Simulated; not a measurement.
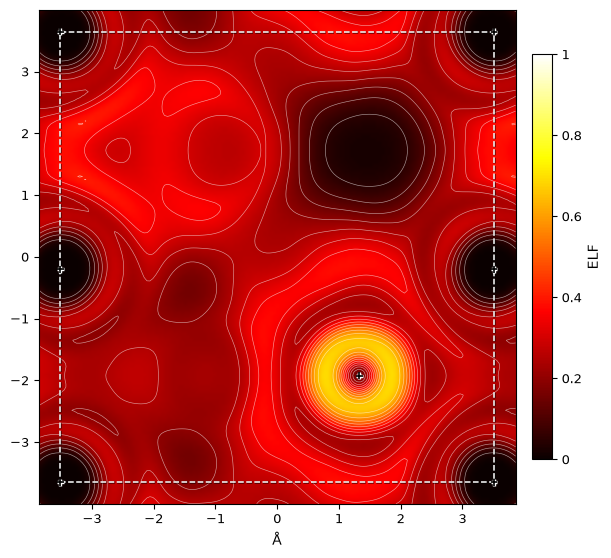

The electron localisation function on a plane through atoms (crosses mark nuclei in the plane).

Theory: DFT, PBE with spin-orbit coupling, plane waves, PAW.

Candidates:
A. In$_{3}$Ru, a = 7.02 Å, b = 7.02 Å, c = 7.30 Å, α = 90.00°, β = 90.00°, γ = 90.00°. Space group P4₂/mnm; a cell that goes back to a database of computed crystals (as listed there, or changed since), not necessarily the ambient phase; started from the database structure prototype, which need not be the ambient phase; computed pressure about 3 GPa in this cell.
B. Ag$_{3}$PO$_{4}$, a = 6.02 Å, b = 6.02 Å, c = 6.02 Å, α = 90.00°, β = 90.00°, γ = 90.00°. Space group P-43n; a cell that goes back to a database of computed crystals (as listed there, or changed since), not necessarily the ambient phase; started from the database structure prototype, which need not be the ambient phase; not relaxed (largest force 0.6 eV/Å); computed pressure about 5 GPa in this cell.

Which candidate gave the map?

Answer. Candidate A: In$_{3}$Ru on the (100) plane of the conventional cell, which holds In and Ru. In–Ru (2.78 Å): the ELF is about 0.30 at the midpoint.

Of two timed runs behind this (inputs of 16 atoms), the shorter needed 24 s of wall time and the longer 33 s, on one NVIDIA H100 GPU, with 2 threads of AMD EPYC 7R13 (Zen 3). The hosts were shared, so the times are rough. The program was a development build.
